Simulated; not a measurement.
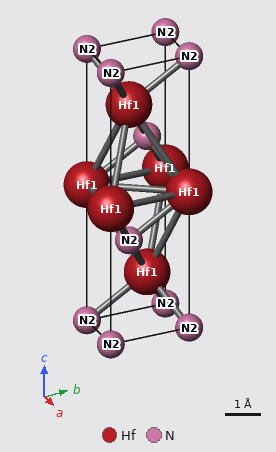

This is the input geometry for a relaxation of solid HfN (set up in R-3m). The picture is a ball-and-stick view of the conventional cell (3 times the calculation's cell), seen slightly off an axis. Lengths and directions refer to the drawn axes.

Case: film's bulk on the substrate's plane, third vector and atoms relaxed.

The calculation used an electronic-structure code, DFT PBEsol, scalar-relativistic, plane waves, PAW.

The input:
```yaml
crystal:
  lattice:
    - [3.0940796522, 0.0, 0.0]
    - [-1.5470398261, 2.6795515801, 0.0]
    - [1.5470398261, 0.89318386, 2.6889360992]
  atoms:
    - { symbol: Hf, position: [0.0, 0.5, 0.5] }
    - { symbol: "N", position: [0.0, 0.0, 0.0] }
basis:
  ecutwfc: 420
kpoints:
  mp_grid: { grid: [12, 12, 13] }
hamiltonian:
  xc: pbesol
scf:
  occupations: { method: gaussian, width: 0.1 }
output:
  forces: true
  stress: true
  eigenvalues: true
relax:
  adjacent_minimum: "off"
  f_tol: 0.01
  max_steps: 50
  cell: { fix: [a, b, gamma], stress_tol: 0.1 }
```

Run as
```bash
dft run input.yaml --threads 2 --pin off --max-ram 5120MiB --backend cpu --events-out ev --progress --plain --runs-dir out
```

Question: Predict the outcome.

Answer: Over 3 accepted moves (5 points after the start) the energy falls by 1.2 meV per atom. All forces vanish by symmetry, so only the cell relaxes. The pressure goes from 6.92 to 9.52 GPa. At 2 points the geometry stayed and the basis and grid were re-selected for the new cell (energy shift of 0.3 meV per atom at most each time). No atom moves by more than 0.005 Å relative to the cell. The volume changes by −0.8 %, with a = b unchanged at 3.094 Å, c 8.067 → 8.000 Å (−0.8 %). Among the contacts that change: Hf1–Hf1 3.228 → 3.211 Å, Hf1–N2 2.236 → 2.228 Å. The space group, which depends on the tolerance, stays R-3m (No. 166).

The end point in the same view:

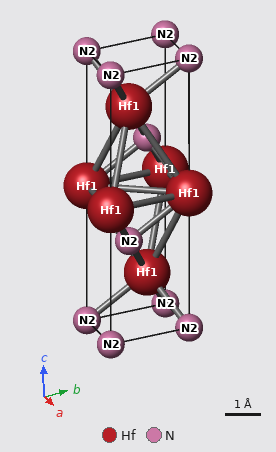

Timing: a run of the PBEsol cell relaxation behind this (2 atoms in its input) took 34 s on 2 threads of Arm Neoverse V2, with a peak memory of 0.5 GiB. The host was shared with other jobs. The program was a development build.
